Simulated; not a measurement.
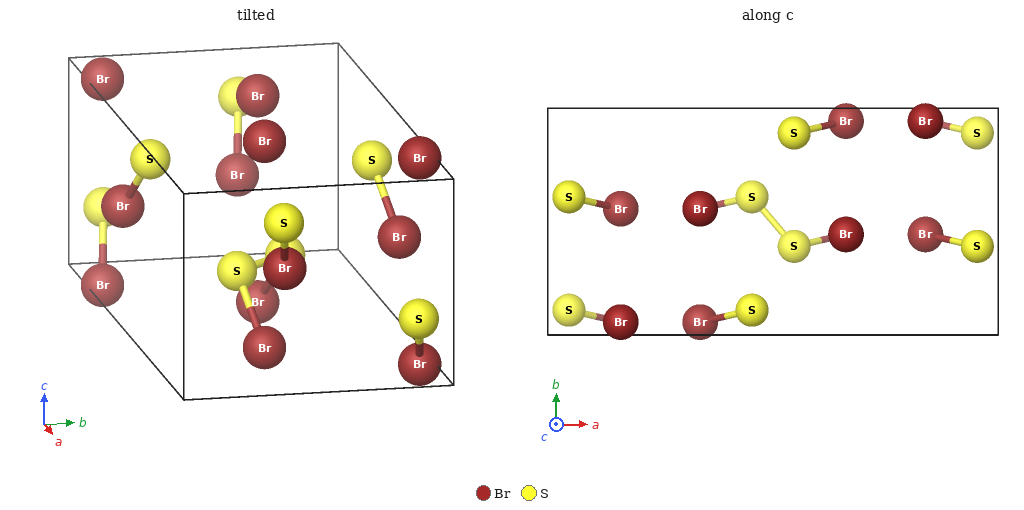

Crystal structure, ball-and-stick style, seen slightly off an axis and along the c axis. The wireframe shows the conventional unit cell. Cell: a = 13.43 Å, b = 6.76 Å, c = 5.22 Å, α = 90.00°, β = 90.00°, γ = 90.00°.

Provenance: a structure as deposited in the Crystallography Open Database, scaled to 98.6 % of the listed volume; not relaxed. It was run through an electronic-structure code as a DFT input.

Q: Caption:

A: Its composition is SBr. It takes space group Aea2 (No. 41) on a base-centred orthorhombic lattice. Content of the cell: 8 S, 8 Br (Z = 8). Br bonds to one S at about 2.2 Å. The neighbours of S is one S and one Br in a bent arrangement (about 1.9 Å to S, 2.2 Å to Br). The bonds build separate S2Br2 groups.

Method used: DFT, PAW plane waves, PBE. It ran with plane waves up to 420 eV, k-points about 0.25 Å⁻¹ apart, Fermi-Dirac smearing of 0.019 eV, no spin polarisation.

Q: Predict the gap.

A: A semiconductor at this level, with a gap of 2.20 eV on the k-mesh.

Q: Predict the Bader charges.

A: S +0.11 e; Br -0.11 e.

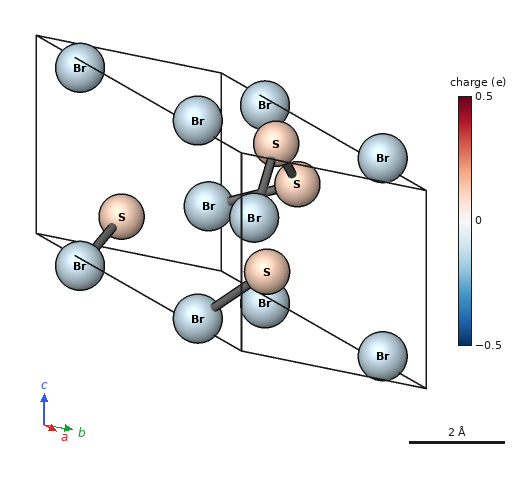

The atoms coloured by those charges. The run's cell of 8 atoms is drawn, so axes and origin can differ from the first picture.

Q: Has the structure come to rest?

A: No. The largest force is 0.70 eV/Å, on Br. The pressure is 3.0 GPa, so the cell would expand. The stress isn't hydrostatic: its largest component is 4.2 GPa in size.

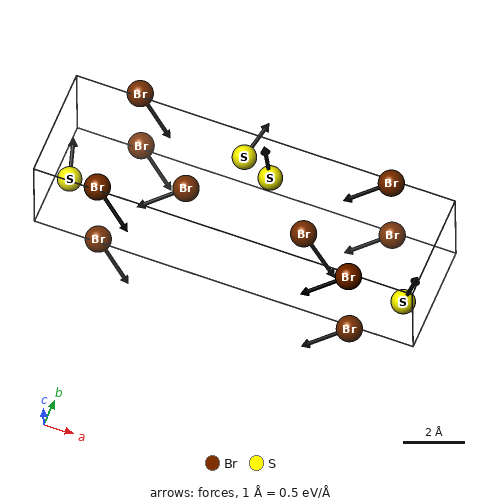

The forces as arrows. The run's cell of 8 atoms is drawn, so axes and origin can differ from the first picture.

Cost: the run behind this (8 atoms in its input) took 1.7 min on one thread of Arm Neoverse V2, with a peak memory of 0.6 GiB. The command was `dft run input.yaml --threads 1 --pin off --max-ram 2560MiB --backend cpu --events-out ev --progress --plain --runs-dir out`. The host was shared, so the time is rough. The program was a development build.
